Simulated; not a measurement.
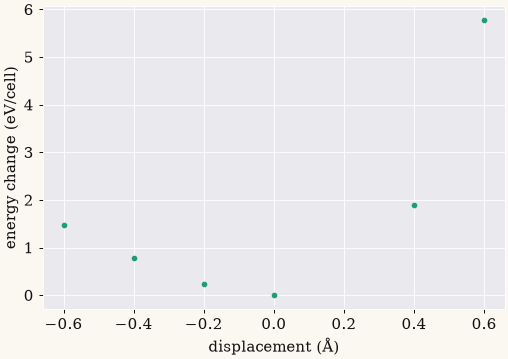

The picture above shows the energy change against displacement for InGaN₂, space group P3m1 (No. 156).

Starting cell:
```
CELL_PARAMETERS angstrom
3.35937 0.00000 0.00000
-1.67969 2.90930 0.00000
0.00000 0.00000 5.50489
ATOMIC_POSITIONS crystal
In 0.00000 0.00000 0.99764
Ga 0.66667 0.33333 0.49549
N 0.66667 0.33333 0.14619
N 0.00000 0.00000 0.60229
```

Calculation: one atom of a crystal moved along a line, all else fixed, by plane-wave density functional theory with PAW datasets, free energies less that of the undisturbed cell, pressure positive in compression; scalar-relativistic. Level: r2SCAN, no spin polarisation.

wave cutoff 500 eV; k mesh 12×12×6; occupations Gaussian; smearing width 0.05 eV; k shift (0, 0, 0) (mesh steps); start relaxed; moved atom 4; direction (0, 0, 1) (Cartesian unit vector).

From this curve and the settings, what does the calculation give for the force along the direction (sum over moved atoms), pressure and gap on the k mesh at the same points?

The force along the direction (sum over moved atoms) falls from 3.8 eV/Å at displacement −0.6 Å to −28.6 eV/Å at 0.6 Å, and changes sign near 0.0 Å. The pressure goes from 5.9 GPa at displacement −0.6 Å to 35.7 GPa at 0.6 Å, not monotonically, with a low of 0.0 GPa at 0.0 Å. The gap on the k mesh stays open and runs from 0.283 eV at displacement −0.6 Å to 0.468 eV at 0.6 Å, with its largest value, 0.669 eV, at 0.0 Å.

| displacement (Å) | force along the direction (sum over moved atoms) (eV/Å) | pressure (GPa) | gap on the k mesh (eV) |
| --- | --- | --- | --- |
| −0.6 | 3.8 | 5.9 | 0.283 |
| −0.4 | 3.2 | 3.0 | 0.454 |
| −0.2 | 2.1 | 0.7 | 0.593 |
| 0.0 | 0.0 | 0.0 | 0.669 |
| 0.4 | −12.1 | 12.8 | 0.618 |
| 0.6 | −28.6 | 35.7 | 0.468 |

Timing: 6 of the runs behind this (r2SCAN single point; inputs of 4 atoms) needed 20 to 26 s of wall time each (median 22 s), on one thread of AMD EPYC 7R43 (Zen 3). Launch command: `dft run input.yaml --threads 1 --pin off --max-ram 2560MiB --backend cpu --events-out ev --progress --plain --runs-dir out`. The hosts were shared with other jobs. The program was a development build.
